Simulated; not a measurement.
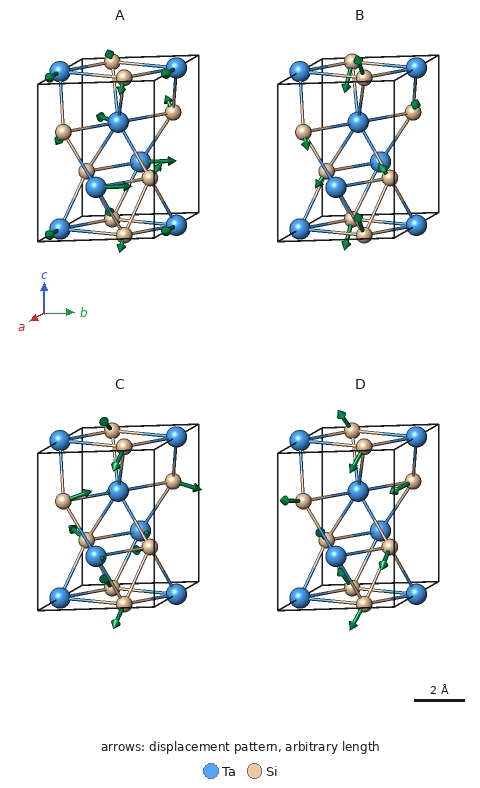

Four optical modes of solid TaSi2 at the zone centre, in no order (one member of each degenerate set). The green arrows give the relative displacements of the atoms. A ball-and-stick model of the cell of the calculation, seen slightly off an axis.

Theory: DFT PBEsol, scalar-relativistic, plane waves, PAW. Set-up: plane-wave cutoff 420 eV; k-point mesh 12 × 12 × 6; occupations gaussian; smearing width 0.15 eV; no spin polarisation.

Q: Order them from the lowest to the highest frequency (imaginary ones first).

A: A (168 cm⁻¹), D (229 cm⁻¹), C (265 cm⁻¹), B (364 cm⁻¹). A, B₁: Atoms of one kind move against one another, with no net shift of any sublattice; the kinetic energy is shared as Ta 93 %, Si 7 %. D, E₁: The kinetic energy is shared as Si 83 %, Ta 17 %. C, E₁: Atoms of one kind move against one another, with no net shift of any sublattice; it stretches short Si–Si bonds (2.55 Å); the kinetic energy is shared as Si 93 %, Ta 7 %. B, E₁: The kinetic energy is shared as Si 92 %, Ta 8 %. The crystal is metallic in this run.

Time and hardware: the PBEsol phonon run behind this needed 5.9 min of wall time on 2 threads of Arm Neoverse V2, with a peak memory of 1.8 GiB. The command was `dft run input.yaml --threads 2 --pin off --max-ram 5120MiB --backend cpu --events-out ev --progress --plain --runs-dir out`. The host was shared, so the time is rough. The program was a development build.
